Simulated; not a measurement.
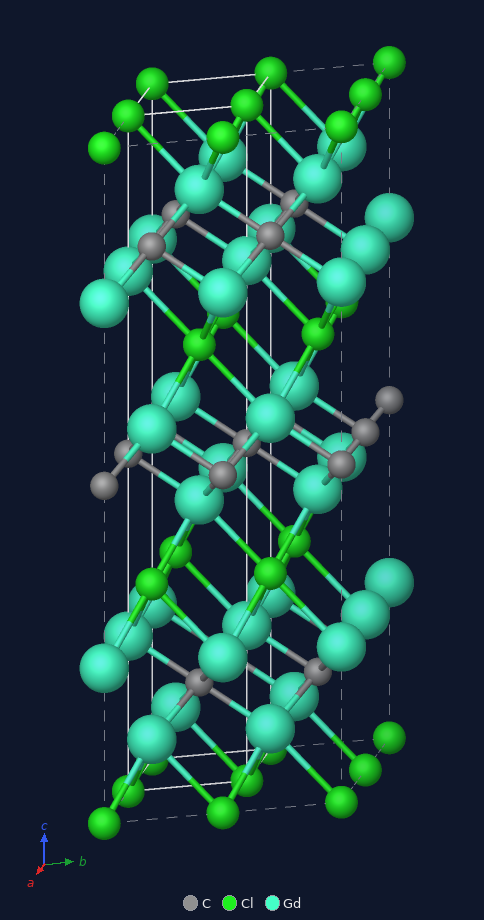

An orthographic ball-and-stick view of the structure, slightly off an axis. 2×2×1 cells are drawn; the solid outline is the conventional unit cell.

Gd2CCl, space group R-3m (No. 166), a = 3.70 Å, b = 3.70 Å, c = 20.63 Å, α = 90.00°, β = 90.00°, γ = 120.00°.

The numbers come from DFT PBEsol, scalar-relativistic, plane waves, PAW, using an energy cutoff of 420 eV, k-points about 0.20 Å⁻¹ apart, Gaussian smearing of 0.05 eV, collinear spins. The state is ferromagnetic, in a cell of 4 atoms.

Metal or not?

Answer. A metal: bands cross the Fermi level.

What is the pressure at this volume?

Answer. The computed pressure is -3.8 GPa (stretched: it would shrink).

The cell started as a structure listed in the Materials Project. Earlier steps of the study, as a rule a relaxation of our own, may have changed the cell and positions, so they can lie some per cent off the listed ones. It was run through an electronic-structure code as a DFT input.

Time and hardware: the PBEsol single point behind this (4 atoms in its input) took 26 s of wall time on 2 threads of Arm Neoverse V2, with a peak memory of 0.69 GiB. The host was shared with other jobs. The program was a development build.
